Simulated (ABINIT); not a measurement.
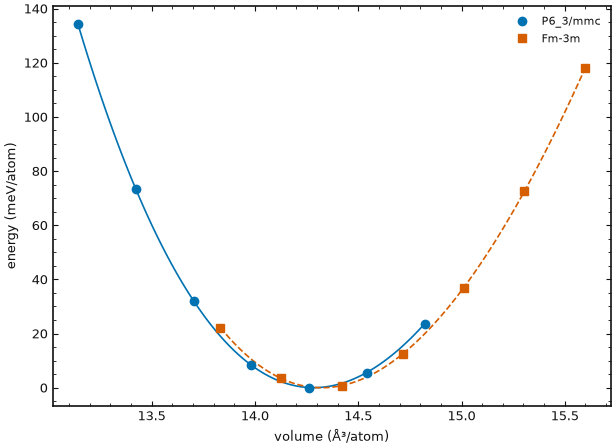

The plot gives the computed energy against volume, with one curve for each structure, for Os. Each energy curve has its own zero, so the curves don't rank the structures.

Calculation (ABINIT 10.8.3): plane-wave DFT, no spin polarisation; energies at scaled volumes of the given cell, shape and fractions fixed, counted from the fit's minimum, third-order Birch-Murnaghan fit. Level: PBE.

| setting | value |
| --- | --- |
| occupations | Fermi–Dirac |
| smearing width | 0.05 eV |
| potentials | JTH PAW PBE v2.0 |
| wave cutoff | 408.2 eV |

Settings that differ: P6_3/mmc: k mesh 11×11×6; Fm-3m: k mesh 12×12×12.

The numbers behind the figure:

P6_3/mmc:
```
volume (Å³/atom)  energy (meV/atom)
           13.14                134
           13.42                 73
           13.70                 32
           13.98                  8
           14.26                  0
           14.54                  6
           14.82                 24
```

Fm-3m:
```
volume (Å³/atom)  energy (meV/atom)
           13.83                 22
           14.13                  3
           14.42                  1
           14.72                 13
           15.01                 37
           15.30                 73
           15.60                118
```

Limits of the calculation: pressures at fixed basis lie under the slope of the energies; the atomic fractions, and in a volume scan the shape, are frozen while scaling, which makes layered, chain and framework solids too stiff.

Run times: of two timed runs behind this (PBE equation of state), the shorter took 26 s of wall time and the longer 62 s, on one thread of Arm Neoverse V1. Launch command: `abinit run.abi > log 2>&1`. The hosts were shared with other jobs.
